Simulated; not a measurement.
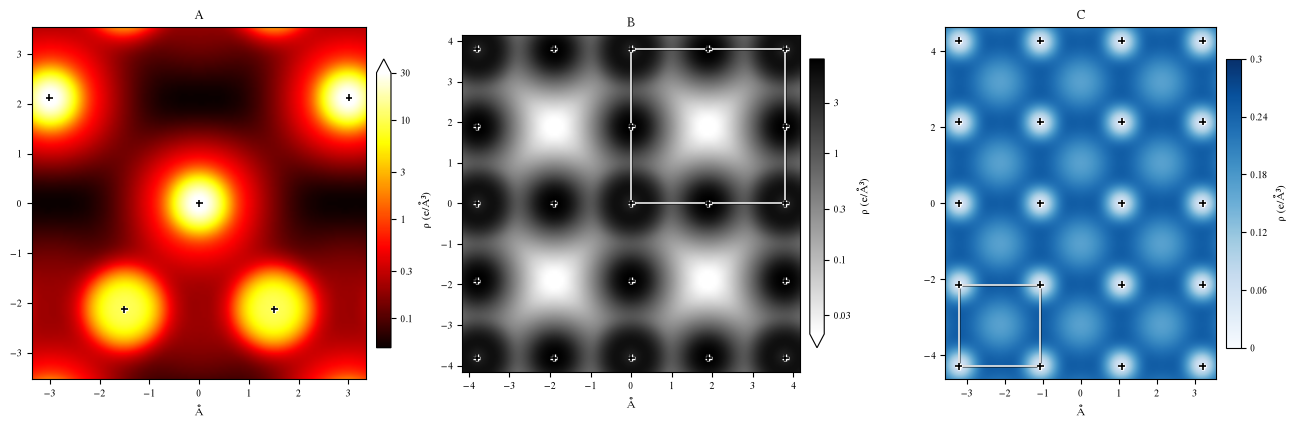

The valence pseudo-density of 3 systems, each on a plane through atoms (crosses mark nuclei in the plane).

All numbers below come from Kohn-Sham DFT of a periodic cell, PBE, built-in PAW.

System 1: Be, the (001) plane of the conventional cell. Space group P4/mmm; a generated structure, not necessarily the stable one; computed pressure about 10 GPa in this cell.

```xyz
1
Lattice="2.1418 0.0000 0.0000 0.0000 2.1418 0.0000 0.0000 0.0000 2.0027" Properties=species:S:1:pos:R:3 pbc="T T T"
Be    1.0709    1.0709    0.0000
```

System 2: WO3, the (010) plane of the conventional cell. Space group Pm-3m; a cell that goes back to a database of computed crystals (as listed there, or changed since), not necessarily the ambient phase; computed pressure about 4 GPa in this cell.

```
CELL_PARAMETERS angstrom
3.80620 0.00000 0.00000
0.00000 3.80620 0.00000
0.00000 0.00000 3.80620
ATOMIC_POSITIONS crystal
W 0.00000 0.00000 0.00000
O 0.50000 0.00000 0.00000
O 0.00000 0.50000 0.00000
O 0.00000 0.00000 0.50000
```

System 3: TiAs, the (110) plane of the conventional cell. Space group P6₃/mmc; a cell that goes back to a database of computed crystals (as listed there, or changed since), not necessarily the ambient phase.

```
CELL_PARAMETERS angstrom
3.68019 0.00000 0.00000
-1.84009 3.18714 0.00000
0.00000 0.00000 6.02367
ATOMIC_POSITIONS crystal
As 0.33333 0.66667 0.25000
As 0.66667 0.33333 0.75000
Ti 0.00000 0.00000 0.00000
Ti 0.00000 0.00000 0.50000
```

Which map belongs to which system?

Panel A is system 3, TiAs: the plane holds As and Ti. Ti–As (2.60 Å): ρ is about 0.35 e/Å³ halfway. Panel B is system 2, WO3: the plane holds W and O. W–O (1.90 Å): ρ at the midpoint is about 1.1 e/Å³. Panel C is system 1, Be: the plane holds Be. Be–Be (2.14 Å): ρ at the midpoint is about 0.25 e/Å³.

Wall-clock times: PBE single point (2 runs, 4 atoms), 1.3 to 3 s each on one thread of Intel Xeon at 2.3 GHz; PBE cell relaxation, 3.2 s on 2 threads of Arm Neoverse V2. Launch command of the longest: `dft run input.yaml --threads 2 --pin off --max-ram 5632MiB --backend cpu --events-out ev --progress --plain --runs-dir out`. This isn't a like-for-like benchmark. The hosts were shared, so the times are rough. The program was a development build.
